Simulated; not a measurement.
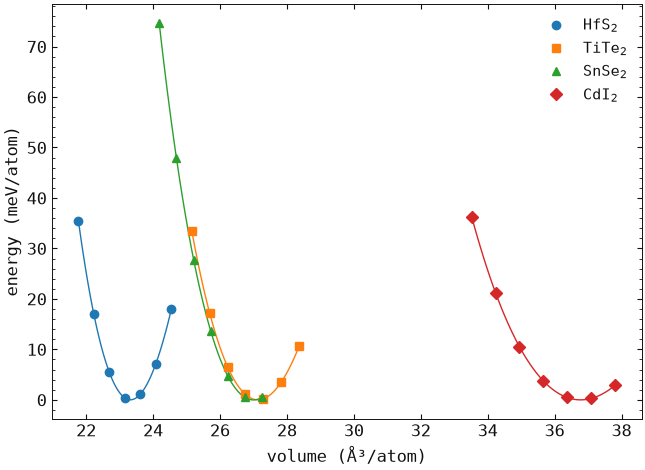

The picture above shows the energy against volume, with one curve for each compound, for CdI₂, HfS₂, SnSe₂ and TiTe₂ (all in space group P-3m1 (No. 164)).

Calculation: plane-wave DFT, no spin polarisation; energies at scaled volumes of the given cell, shape and fractions fixed, counted from the fit's minimum, third-order Birch-Murnaghan fit. Level: r2SCAN.

occupations Fermi–Dirac; smearing width 0.05 eV; potentials built-in PAW; wave cutoff 500 eV; density cutoff 2000 eV.

Settings that differ: HfS2: k mesh 8×8×5; TiTe2: k mesh 8×8×4; SnSe2: k mesh 8×8×5; CdI2: k mesh 7×7×4.

The numbers behind the figure:

HfS₂:
```json
{"volume (Å³/atom)": "21.77", "energy (meV/atom)": "35.51"}
{"volume (Å³/atom)": "22.23", "energy (meV/atom)": "16.92"}
{"volume (Å³/atom)": "22.69", "energy (meV/atom)": "5.43"}
{"volume (Å³/atom)": "23.16", "energy (meV/atom)": "0.36"}
{"volume (Å³/atom)": "23.62", "energy (meV/atom)": "1.13"}
{"volume (Å³/atom)": "24.08", "energy (meV/atom)": "7.17"}
{"volume (Å³/atom)": "24.55", "energy (meV/atom)": "17.99"}
```

TiTe₂:
```json
{"volume (Å³/atom)": "25.15", "energy (meV/atom)": "33.54"}
{"volume (Å³/atom)": "25.69", "energy (meV/atom)": "17.22"}
{"volume (Å³/atom)": "26.22", "energy (meV/atom)": "6.58"}
{"volume (Å³/atom)": "26.76", "energy (meV/atom)": "1.07"}
{"volume (Å³/atom)": "27.30", "energy (meV/atom)": "0.20"}
{"volume (Å³/atom)": "27.83", "energy (meV/atom)": "3.53"}
{"volume (Å³/atom)": "28.37", "energy (meV/atom)": "10.64"}
```

SnSe₂:
```json
{"volume (Å³/atom)": "24.18", "energy (meV/atom)": "74.64"}
{"volume (Å³/atom)": "24.70", "energy (meV/atom)": "47.91"}
{"volume (Å³/atom)": "25.21", "energy (meV/atom)": "27.78"}
{"volume (Å³/atom)": "25.73", "energy (meV/atom)": "13.56"}
{"volume (Å³/atom)": "26.24", "energy (meV/atom)": "4.64"}
{"volume (Å³/atom)": "26.76", "energy (meV/atom)": "0.46"}
{"volume (Å³/atom)": "27.27", "energy (meV/atom)": "0.55"}
```

CdI₂:
```json
{"volume (Å³/atom)": "33.52", "energy (meV/atom)": "36.22"}
{"volume (Å³/atom)": "34.24", "energy (meV/atom)": "21.19"}
{"volume (Å³/atom)": "34.95", "energy (meV/atom)": "10.52"}
{"volume (Å³/atom)": "35.66", "energy (meV/atom)": "3.76"}
{"volume (Å³/atom)": "36.38", "energy (meV/atom)": "0.47"}
{"volume (Å³/atom)": "37.09", "energy (meV/atom)": "0.27"}
{"volume (Å³/atom)": "37.80", "energy (meV/atom)": "2.86"}
```

Limits of the calculation: the atomic fractions, and in a volume scan the shape, are frozen while scaling, which makes layered, chain and framework solids too stiff.

Cost: 4 timed runs behind this (r2SCAN equation of state; inputs of 3 atoms) took 40 to 56 s of wall time each, on 1 to 2 threads of Intel Xeon at 2.3 GHz or Intel Xeon at 2.7 GHz. The hosts were shared with other jobs. The program was a development build.
